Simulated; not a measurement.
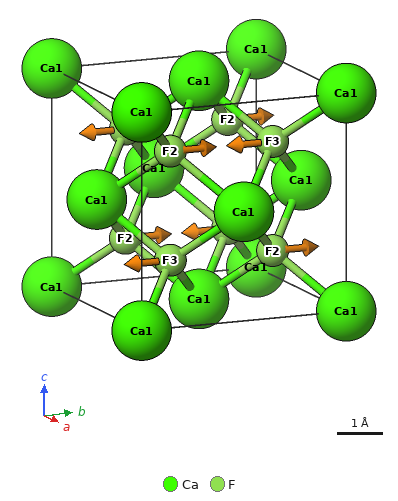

Lattice vibrations of crystalline CaF2 relaxed at 30 GPa, space group Fm-3m (No. 225), at the zone centre. The optical levels lie at 422 (×3), 457 (×3) cm⁻¹. One mode is drawn. The orange arrows give the relative displacements of the atoms. The picture is a ball-and-stick view of the conventional cell (4 times the calculation's cell), seen slightly off an axis. Lengths and directions refer to the drawn axes.

Level of theory: DFT LDA, scalar-relativistic, plane waves, PAW. (plane-wave cutoff 420 eV; k-point mesh 8 × 8 × 8; occupations fixed; target pressure 30 GPa; no spin polarisation)

Frequencies are those without the non-analytic (LO–TO) term.

To which level does it belong?

Answer. The level at 457 cm⁻¹. This is the T₂g mode (triply degenerate; one member of the set is drawn), the highest optical level, Raman-active by symmetry. The Ca atoms stay at rest; atoms of one kind move against one another, with no net shift of their sublattice.

The LDA phonon run behind this took 20 s of wall time on one thread of Arm Neoverse V1, with a peak memory of 0.44 GiB. Launch command: `dft run input.yaml --threads 1 --pin off --max-ram 3072MiB --backend cpu --events-out ev --progress --plain --runs-dir out`. The host was shared, so the time is rough. The program was a development build.
